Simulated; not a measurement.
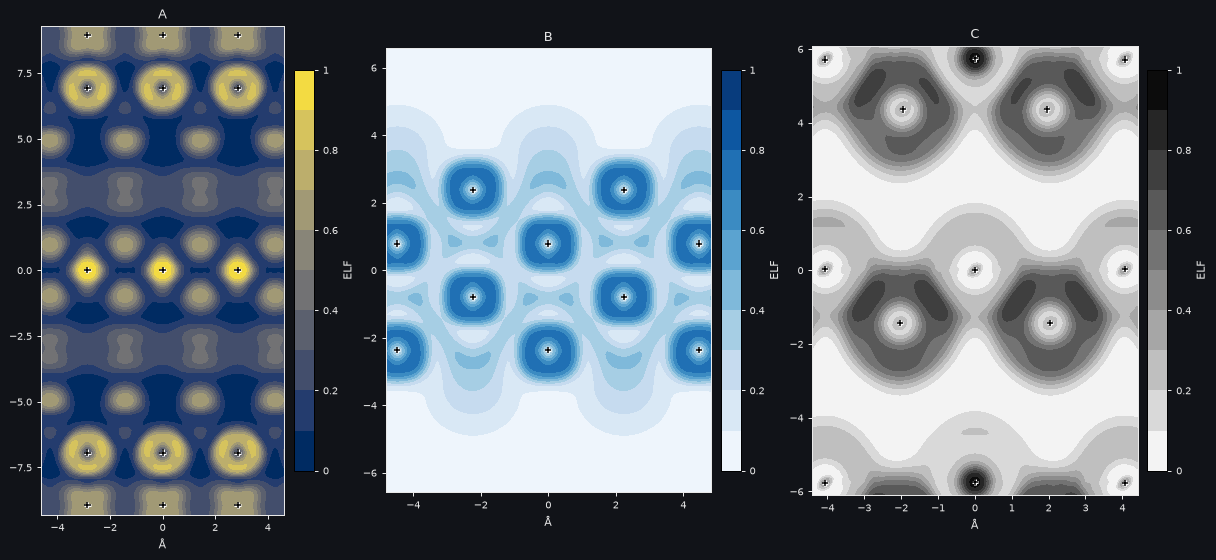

The electron localisation function of 3 systems, each on a plane through atoms (crosses mark nuclei in the plane).

Level of theory: DFT PBE, scalar-relativistic, plane waves, PAW.

System 1: CoPtO$_{2}$, the (100) plane of the conventional cell. Space group R-3m; a cell that goes back to a database of computed crystals (as listed there, or changed since), not necessarily the ambient phase; computed without spin polarisation.

System 2: Ga$_{7}$CuAs$_{8}$ (cell with a defect), the (101̄) plane of the calculation cell. Spin-polarised.

```
CELL_PARAMETERS angstrom
0.00000 5.74538 -5.74538
5.74538 5.74538 0.00000
5.74538 0.00000 -5.74538
ATOMIC_POSITIONS crystal
Cu 0.50123 0.49992 0.99846
Ga 0.49814 0.00269 0.99624
Ga 0.00378 0.49755 0.99624
Ga 0.00379 0.00264 0.99638
Ga 0.49827 0.49730 0.50145
Ga 0.49857 0.00303 0.50135
Ga 0.00370 0.49726 0.50170
Ga 0.00139 0.00005 0.49883
As 0.38049 0.37967 0.36018
As 0.37731 0.87469 0.37351
As 0.87578 0.37602 0.37356
As 0.87594 0.87465 0.37370
As 0.38063 0.37925 0.87814
As 0.38068 0.86166 0.87807
As 0.86300 0.37939 0.87839
As 0.87570 0.87479 0.87491
```

System 3: Mo (slab), the (11̄0) plane of the calculation cell, a cut from vacuum to vacuum. Not relaxed (largest force 1.7 eV/Å); computed without spin polarisation.

```
Mo
1.0
     3.16044    0.00000    0.00000
     0.00000    3.16044    0.00000
     0.00000    0.00000   19.74066
Mo
4
Direct
  0.50000 0.50000 0.37993
  0.00000 0.00000 0.45998
  0.50000 0.50000 0.54002
  0.00000 0.00000 0.62007
```

Question: Match each panel to its system.

Answer: Panel A is system 1, CoPtO$_{2}$: the plane holds Co, Pt and O. Pt–O (2.01 Å): the ELF peaks at about 0.85 in the valence shell of O, 0.6 Å from its nucleus, and is about 0.20 at the midpoint. Panel B is system 3, Mo: the plane holds Mo. Mo–Mo (2.74 Å): the ELF is about 0.30 at the midpoint (no localised pair shows between them). Panel C is system 2, Ga$_{7}$CuAs$_{8}$: the plane holds Cu, Ga and As. Cu–As (2.40 Å): the ELF is about 0.50 at the midpoint.

Wall-clock times: PBE single point (2 runs, 4 atoms), 33 to 38 s each on one thread; PBE relaxation (16 atoms), 7.4 min on 2 threads. They ran on Intel Xeon at 2.5 GHz (Skylake/Cascade Lake). Launch command of the longest: `dft run input.yaml --threads 2 --pin off --max-ram 5120MiB --backend cpu --events-out ev --progress --plain --runs-dir out`. This isn't a like-for-like benchmark. The hosts were shared with other jobs. The program was a development build.
